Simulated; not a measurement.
**Run report: AlTlF$_{4}$, geometry relaxation (part 2 of 2)**

Continued. System: AlTlF$_{4}$ (I4/mcm, 12 atoms in the cell). Method: DFT PBE, scalar-relativistic, plane waves, PAW, no spin polarisation; cutoff 420 eV, 6×6×6 k-mesh, Gaussian smearing of 0.1 eV. The structure derives from an entry of the Crystallography Open Database. It belongs to a series of runs on one base structure; here: structure reported for this formula (I4/mcm, No. 140).

Geometry of the input (Å; fractional positions):
```
-2.5709  2.5709  6.4035
2.5709  -2.5709  6.4035
2.5709  2.5709  -6.4035
Al 0.0000  0.0000  0.0000
Al 0.5000  0.5000  0.0000
Tl 0.7500  0.2500  0.5000
Tl 0.2500  0.7500  0.5000
F  0.2237  0.2763  0.5000
F  0.2763  0.7763  0.0526
F  0.7763  0.7237  0.5000
F  0.7237  0.2237  0.9474
F  0.1371  0.1371  -0.0000
F  0.3629  0.3629  0.0000
F  0.8629  0.8629  0.0000
F  0.6371  0.6371  -0.0000
```

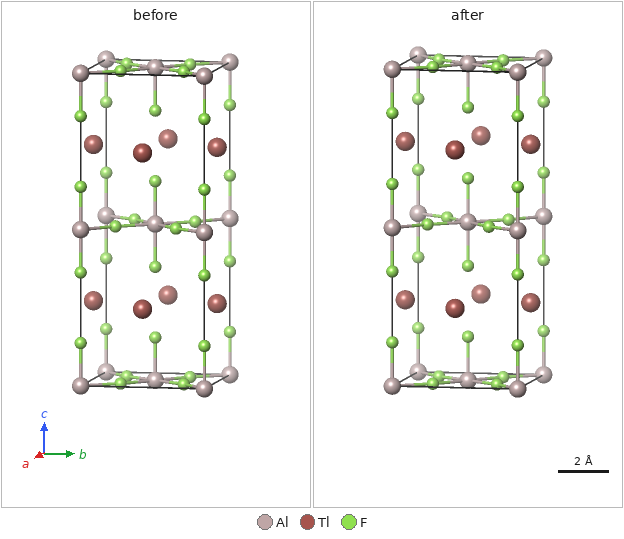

Fig. 1: Before (left) and after (right) the relaxation, at one scale (ball-and-stick view of the cell 2 times as large as that of the calculation, set on its symmetry axes, seen slightly off an axis). Over 3 geometry steps the energy falls by 9.0 meV per atom. Largest force component: 0.67 eV/Å at the start, 0.012 eV/Å at the end. The pressure goes from 4.23 to 0.06 GPa. 1 further SCF at an unchanged geometry re-selected the plane-wave basis for the new cell. The largest moves relative to the cell, 0.013 Å, are those of F9, F10, F11 and F12. Tl and Al stay in place. Cell: a = b 5.142 → 5.215 Å (+1.4 %), c 12.807 → 12.979 Å (+1.3 %). Volume +4.3 %. Among the contacts that change: Al1–F11 1.756 → 1.793 Å, Al1–F5 1.828 → 1.855 Å. The space group stays I4/mcm (No. 140). The energy change given includes the shifts at the re-selections in mid-walk, which come without any move. A last SCF at the same geometry on a re-selected plane-wave basis shifts the energy by −0.2 meV per atom. (Atoms are counted from 1 in the order of the input.)

```
basis re-selected at this cell: Δ(F+E_penalty+E_count) = -2.748e-3 eV, ΔP = +0.014 GPa vs the last step (what re-selecting the basis moved, of the pressure what is left beyond the Pulay correction that the steps carried, after the strain that the cell walked since its last selection, with what the two solves' SCF thresholds leave and, on support functions, any second-order correction that the steps lacked; it is no measure of the basis error at this ecutwfc). This SCF's stress stands 1.03e-1 GPa from its target on what of the cell is left free (relax.cell.stress_tol is 4.00e-1 GPa) and its largest allowed force component is 1.17e-2 eV/Å (relax.f_tol is 4.00e-2 eV/Å): within both
SCF converged after 4 iterations
Free energy (F): -30443.752127 eV
Harris-Foulkes:  -30443.752127 eV  (|F-HF|=2.11e-9)
Internal energy: -30443.752127 eV  (E = F + TS)
E sigma→0 (E₀):  -30443.752127 eV
Fermi energy:    5.316379 eV
--- Per-component energies (eV) ---
  E_band       = -369.376884
  E_kinetic    = 2373.555603
  E_local      = -6778.741941  (includes V_loc(G=0)·N_el)
  E_nonlocal   = 1240.801128
  E_hartree    = 2517.130814
  E_xc         = -1183.294837
  E_vxc        = -1164.600734  (∫ρ·V_xc dr)
  E_paw        = -22863.377808  (= ΣΔE_a)
  E_vpaw       = -1074.670456  (= ΣTr[D̂ρ^β])
  E_aug_tail   = 0.016908  (compensation charges beyond the density's cutoff)
  E_ewald      = -5749.841994
  E_smearing   = -0.000000  (= −TS)
  E_closure    = 0.000000  (closes the sum)
  Σ components = -30443.752127   (vs F -30443.752127, Δ=0.00e0)
--- Forces (eV/Å), atoms counted from 1 ---
  atom   1  Al     0.00000000     0.00000000     0.00000000
  atom   2  Al     0.00000000    -0.00000000     0.00000000
  atom   3  Tl    -0.00000000     0.00000000     0.00000000
  atom   4  Tl     0.00000000     0.00000000     0.00000000
  atom   5  F      0.01166587    -0.01166587     0.00000000
  atom   6  F      0.01166587     0.01166587    -0.00000000
  atom   7  F     -0.01166587     0.01166587     0.00000000
  atom   8  F     -0.01166587    -0.01166587     0.00000000
  atom   9  F     -0.00000000     0.00000000     0.00458252
  atom  10  F      0.00000000     0.00000000    -0.00458252
  atom  11  F      0.00000000    -0.00000000    -0.00458252
  atom  12  F      0.00000000     0.00000000     0.00458252
  max |Σ_I F_I| component: 3.90e-18 eV/Å
--- Stress (GPa, compression-positive) ---
        0.033330       0.000000       0.000000
        0.000000       0.033330       0.000000
        0.000000       0.000000       0.102773
  P = ⅓ Tr σ = 0.0565 GPa (0.565 kbar)
--- Band table (eV; the first three rows and the last of 30) ---
  k-point 0: bands = ["-19.1560", "-18.4648", "-18.4648", "-18.1086", "-17.5247", "-17.5188", "-17.4928", "-17.4288", "-5.4599", "-5.3296", "-5.3199", "-5.2850", "-5.2850", "-5.1819", "-5.1819", "-5.1573", "-5.1200", "-5.0477", "-3.7417", "-2.1105", "-2.1105", "-1.3088", "-0.8647", "-0.6760", "-0.3527", "-0.3527", "-0.2684", "0.0359", "1.0454", "1.0463", "1.1234", "1.1738", "1.1738", "1.3522", "1.3522", "1.4031", "1.4631", "1.4631", "1.5910", "1.5910", "1.8824", "1.9092", "1.9092", "2.2587", "8.6201", "8.6201", "8.6630", "10.1748", "11.1509", "12.9208", "12.9208", "14.9337", "15.0253", "15.0253", "15.4315", "15.7237"]
  k-point 1: bands = ["-19.0793", "-18.5220", "-18.4729", "-18.1607", "-17.5245", "-17.4871", "-17.4859", "-17.4375", "-5.4224", "-5.2980", "-5.2960", "-5.2773", "-5.2542", "-5.1992", "-5.1847", "-5.1761", "-5.1477", "-5.0972", "-3.5273", "-2.3034", "-2.0305", "-0.9504", "-0.6767", "-0.6264", "-0.5390", "-0.5270", "-0.3026", "0.0505", "0.4720", "0.6527", "0.9697", "1.0689", "1.1211", "1.2876", "1.2978", "1.4628", "1.4654", "1.4764", "1.6314", "1.7590", "1.8523", "1.9230", "2.1451", "2.7252", "8.3260", "8.9587", "9.4591", "10.1053", "10.6398", "11.9067", "13.0167", "14.3663", "14.9940", "15.4604", "16.0457", "16.5015"]
  k-point 2: bands = ["-18.8761", "-18.6241", "-18.4889", "-18.3184", "-17.5358", "-17.4758", "-17.4516", "-17.4207", "-5.3847", "-5.3034", "-5.2597", "-5.2521", "-5.2331", "-5.2021", "-5.1946", "-5.1912", "-5.1645", "-5.1330", "-2.9568", "-2.4721", "-1.8512", "-1.1668", "-0.8755", "-0.4995", "-0.4746", "-0.4633", "-0.2282", "-0.0461", "0.1234", "0.5157", "0.8146", "0.8766", "0.9208", "1.0502", "1.1934", "1.3710", "1.4416", "1.4654", "1.6845", "1.7121", "1.7737", "2.0417", "2.7444", "3.0786", "7.8365", "8.4552", "9.6567", "9.9778", "11.5824", "12.7704", "13.2135", "13.6144", "15.0950", "15.7309", "15.9791", "16.4061"]
  k-point 29: bands = ["-19.1499", "-18.4647", "-18.4647", "-18.1086", "-17.5973", "-17.5750", "-17.4443", "-17.3530", "-5.4604", "-5.3358", "-5.3346", "-5.2908", "-5.2908", "-5.1835", "-5.1835", "-5.1601", "-5.1200", "-5.0477", "-3.7667", "-2.0982", "-2.0982", "-1.2596", "-0.8763", "-0.3889", "-0.2683", "-0.1417", "-0.1417", "0.1520", "0.5298", "0.5829", "0.7916", "0.7916", "1.0613", "1.2541", "1.2541", "1.2543", "1.2543", "1.8007", "1.8007", "1.8850", "2.1824", "2.1824", "2.2273", "2.3100", "7.7208", "8.6120", "8.6120", "9.9139", "12.3734", "12.9117", "12.9117", "15.1353", "15.1353", "15.2207", "15.6994", "15.9662"]
--- Relaxed structure (4 steps of the walk, 4 accepted, 2 SCFs on fresh bases) ---
  F+E_penalty+E_count = -30443.75212668 eV   max|allowed force component| = 1.167e-2 eV/Å   (the final SCF, on the basis selected at the relaxed cell)
  cell:  # Å, volume = 176.5014 Å³
    - [-2.6075824107164136, 2.6075824107164136, 6.4895115485880925]
    - [2.6075824107164136, -2.6075824107164136, 6.4895115485880925]
    - [2.6075824107164136, 2.6075824107164136, -6.4895115485880925]
  atoms:
    - { symbol: Al, position: [-2.7798342460838706e-20, -4.493075261184687e-20, 1.757170271898071e-20] }
    - { symbol: Al, position: [0.49999999999999994, 0.49999999999999994, 1.757170271898116e-20] }
    - { symbol: Tl, position: [0.75, 0.24999999999999997, 0.5] }
    - { symbol: Tl, position: [0.24999999999999997, 0.75, 0.5] }
    - { symbol: F, position: [0.22306878184478288, 0.27693121815521715, 0.5] }
    - { symbol: F, position: [0.27693121815521704, 0.776931218155217, 0.053862436310434275] }
    - { symbol: F, position: [0.7769312181552172, 0.7230687818447828, 0.5] }
    - { symbol: F, position: [0.723068781844783, 0.22306878184478288, 0.9461375636895658] }
    - { symbol: F, position: [0.13811980912228294, 0.13811980912228294, 1.7571702718981864e-20] }
    - { symbol: F, position: [0.36188019087771706, 0.36188019087771706, 1.7571702718983916e-20] }
    - { symbol: F, position: [0.8618801908777168, 0.8618801908777168, 1.7571702718980365e-20] }
    - { symbol: F, position: [0.6381198091222829, 0.6381198091222829, 1.7571702718982662e-20] }
```

**Trajectory as extended XYZ (Å, eV, eV/Å), 6 frames, from step=1 to step=6**
```
12
Lattice="-2.5709 2.5709 6.4035 2.5709 -2.5709 6.4035 2.5709 2.5709 -6.4035" Properties=species:S:1:pos:R:3:forces:R:3 step=1 energy=-30443.64175 pressure_GPa=4.23
Al    0.0000    0.0000    0.0000    0.0000   0.0000   0.0000
Al    0.0000    0.0000    6.4035    0.0000   0.0000   0.0000
Tl    0.0000    2.5709    3.2018    0.0000   0.0000   0.0000
Tl    2.5709    0.0000    3.2018    0.0000   0.0000   0.0000
F     1.4207    1.1502    0.0000    0.0687  -0.0687   0.0000
F     1.4207   -1.1502    6.4035    0.0687   0.0687   0.0000
F     1.1502    1.4207    6.4035   -0.0687   0.0687   0.0000
F     1.1502    3.7211    0.0000   -0.0687  -0.0687   0.0000
F     0.0000    0.0000    1.7558    0.0000   0.0000   0.6667
F     0.0000    0.0000    4.6477    0.0000   0.0000  -0.6667
F     0.0000    0.0000   11.0512    0.0000   0.0000  -0.6667
F     0.0000    0.0000    8.1593    0.0000   0.0000   0.6667
12
Lattice="-2.5868 2.5868 6.5200 2.5868 -2.5868 6.5200 2.5868 2.5868 -6.5200" Properties=species:S:1:pos:R:3:forces:R:3 step=2 energy=-30443.68663 pressure_GPa=1.79
Al    0.0000    0.0000    0.0000    0.0000   0.0000   0.0000
Al    0.0000    0.0000    6.5200    0.0000   0.0000   0.0000
Tl    0.0000    2.5868    3.2600    0.0000   0.0000   0.0000
Tl    2.5868    0.0000    3.2600    0.0000   0.0000   0.0000
F     1.4293    1.1574    0.0000    0.0434  -0.0434   0.0000
F     1.4293   -1.1574    6.5200    0.0434   0.0434   0.0000
F     1.1574    1.4293    6.5200   -0.0434   0.0434   0.0000
F     1.1574    3.7442    0.0000   -0.0434  -0.0434   0.0000
F     0.0000    0.0000    1.7686    0.0000   0.0000   0.5188
F     0.0000    0.0000    4.7515    0.0000   0.0000  -0.5188
F     0.0000    0.0000   11.2715    0.0000   0.0000  -0.5188
F     0.0000    0.0000    8.2886    0.0000   0.0000   0.5188
12
Lattice="-2.6051 2.6051 6.4712 2.6051 -2.6051 6.4712 2.6051 2.6051 -6.4712" Properties=species:S:1:pos:R:3:forces:R:3 step=3 energy=-30443.72182 pressure_GPa=0.07
Al    0.0000    0.0000    0.0000    0.0000   0.0000   0.0000
Al    0.0000    0.0000    6.4712    0.0000   0.0000   0.0000
Tl    0.0000    2.6051    3.2356    0.0000   0.0000   0.0000
Tl    2.6051    0.0000    3.2356    0.0000   0.0000   0.0000
F     1.4407    1.1643    0.0000    0.0162  -0.0162   0.0000
F     1.4407   -1.1643    6.4712    0.0162   0.0162   0.0000
F     1.1643    1.4407    6.4712   -0.0162   0.0162   0.0000
F     1.1643    3.7694    0.0000   -0.0162  -0.0162   0.0000
F     0.0000    0.0000    1.7896    0.0000   0.0000   0.0398
F     0.0000    0.0000    4.6815    0.0000   0.0000  -0.0398
F     0.0000    0.0000   11.1527    0.0000   0.0000  -0.0398
F     0.0000    0.0000    8.2608    0.0000   0.0000   0.0398
12
Lattice="-2.6051 2.6051 6.4712 2.6051 -2.6051 6.4712 2.6051 2.6051 -6.4712" Properties=species:S:1:pos:R:3:forces:R:3 step=4 energy=-30443.75090 pressure_GPa=0.41
Al    0.0000    0.0000    0.0000    0.0000   0.0000   0.0000
Al    0.0000    0.0000    6.4712    0.0000   0.0000   0.0000
Tl    0.0000    2.6051    3.2356    0.0000   0.0000   0.0000
Tl    2.6051    0.0000    3.2356    0.0000   0.0000   0.0000
F     1.4407    1.1643    0.0000    0.0163  -0.0163   0.0000
F     1.4407   -1.1643    6.4712    0.0163   0.0163   0.0000
F     1.1643    1.4407    6.4712   -0.0163   0.0163   0.0000
F     1.1643    3.7694    0.0000   -0.0163  -0.0163   0.0000
F     0.0000    0.0000    1.7896    0.0000   0.0000   0.0407
F     0.0000    0.0000    4.6815    0.0000   0.0000  -0.0407
F     0.0000    0.0000   11.1527    0.0000   0.0000  -0.0407
F     0.0000    0.0000    8.2608    0.0000   0.0000   0.0407
12
Lattice="-2.6076 2.6076 6.4895 2.6076 -2.6076 6.4895 2.6076 2.6076 -6.4895" Properties=species:S:1:pos:R:3:forces:R:3 step=5 energy=-30443.74938 pressure_GPa=0.04
Al    0.0000    0.0000    0.0000    0.0000   0.0000   0.0000
Al    0.0000    0.0000    6.4895    0.0000   0.0000   0.0000
Tl    0.0000    2.6076    3.2448    0.0000   0.0000   0.0000
Tl    2.6076    0.0000    3.2448    0.0000   0.0000   0.0000
F     1.4442    1.1633    0.0000    0.0117  -0.0117   0.0000
F     1.4442   -1.1633    6.4895    0.0117   0.0117   0.0000
F     1.1633    1.4442    6.4895   -0.0117   0.0117   0.0000
F     1.1633    3.7709    0.0000   -0.0117  -0.0117   0.0000
F     0.0000    0.0000    1.7927    0.0000   0.0000   0.0044
F     0.0000    0.0000    4.6969    0.0000   0.0000  -0.0044
F     0.0000    0.0000   11.1864    0.0000   0.0000  -0.0044
F     0.0000    0.0000    8.2822    0.0000   0.0000   0.0044
12
Lattice="-2.6076 2.6076 6.4895 2.6076 -2.6076 6.4895 2.6076 2.6076 -6.4895" Properties=species:S:1:pos:R:3:forces:R:3 step=6 energy=-30443.75213 pressure_GPa=0.06
Al    0.0000    0.0000    0.0000    0.0000   0.0000   0.0000
Al    0.0000    0.0000    6.4895    0.0000   0.0000   0.0000
Tl    0.0000    2.6076    3.2448    0.0000   0.0000   0.0000
Tl    2.6076    0.0000    3.2448    0.0000   0.0000   0.0000
F     1.4442    1.1633    0.0000    0.0117  -0.0117   0.0000
F     1.4442   -1.1633    6.4895    0.0117   0.0117   0.0000
F     1.1633    1.4442    6.4895   -0.0117   0.0117   0.0000
F     1.1633    3.7709    0.0000   -0.0117  -0.0117   0.0000
F     0.0000    0.0000    1.7927    0.0000   0.0000   0.0046
F     0.0000    0.0000    4.6969    0.0000   0.0000  -0.0046
F     0.0000    0.0000   11.1864    0.0000   0.0000  -0.0046
F     0.0000    0.0000    8.2822    0.0000   0.0000   0.0046
```

The PBE cell relaxation behind this (12 atoms in its input) needed 1.7 min of wall time on one thread of Arm Neoverse V2, with a peak memory of 0.5 GiB. The command was `dft run input.yaml --threads 1 --pin off --max-ram 2560MiB --backend cpu --events-out ev --progress --plain --runs-dir out`. The host was shared, so the time is rough. The program was a development build.
